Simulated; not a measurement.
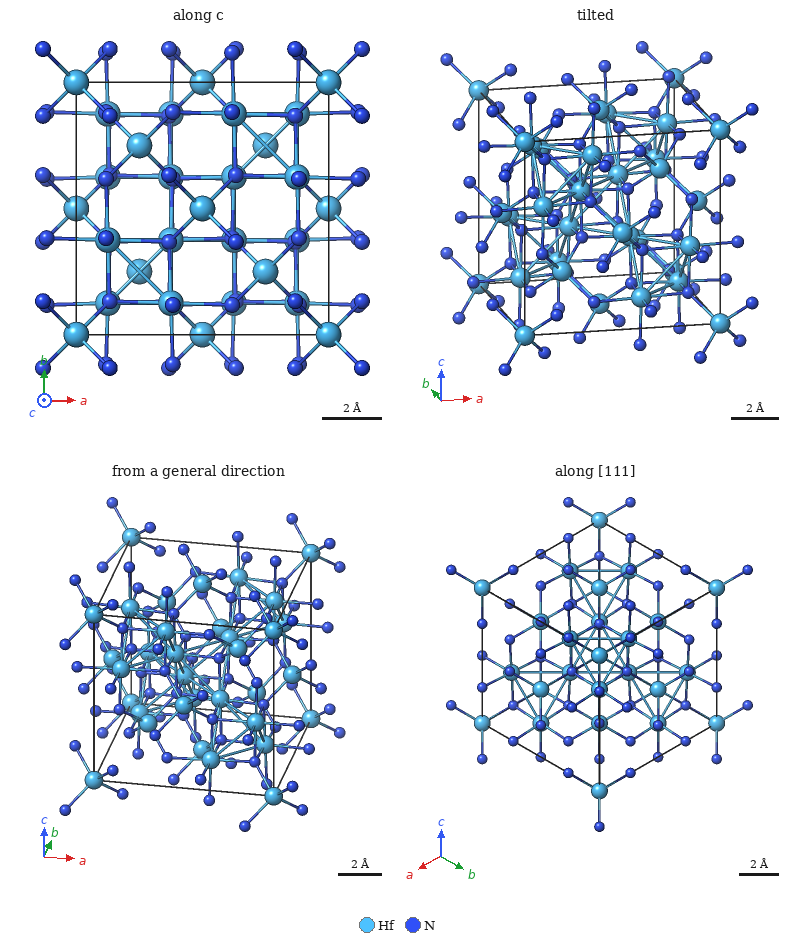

The image is a ball-and-stick drawing of a crystal, viewed along the c axis, slightly off an axis, from a general direction and along [111]. The conventional unit cell is outlined; an atom on or near a face, edge or corner is repeated at each equivalent position. Some neighbours outside the box are added.

Unit-cell dimensions: a = 8.629 Å, b = 8.629 Å, c = 8.629 Å, α = 90.00°, β = 90.00°, γ = 90.00°.

Bonds shown: Hf–Hf up to 3.22 Å, Hf–N up to 2.64 Å (cut-off distances).

The composition is Hf₃N₄.

Q: Which of the Bravais lattices applies?

A: Face-centred cubic.

Q: How is N coordinated?

A: Each N has four Hf at about 2.0 to 2.1 Å.

Q: What is the topology of the bonding, in broad terms?

A: The bonds build a three-dimensional framework.

Source of the structure: a structure listed in the Materials Project. The cell was then strained or its atoms displaced on purpose. The atoms were relaxed in a fixed cell with the program, DFT PBEsol, scalar-relativistic, plane waves, PAW.

At this level of theory the run's own cell isn't at rest (compressed, at 37 GPa), so its distances can differ from those at equilibrium, the more so the softer the solid.

The PBEsol relaxation behind this (14 atoms in its input) needed 6.5 s of wall time on 4 threads of virtual AMD Turin (Zen 5), with a peak memory of 0.9 GiB. Command: `dft run input.yaml --threads 4 --pin off --max-ram 10240MiB --backend cpu --events-out ev --progress --plain --runs-dir out`. The host was shared, so the time is rough. The program was a development build.
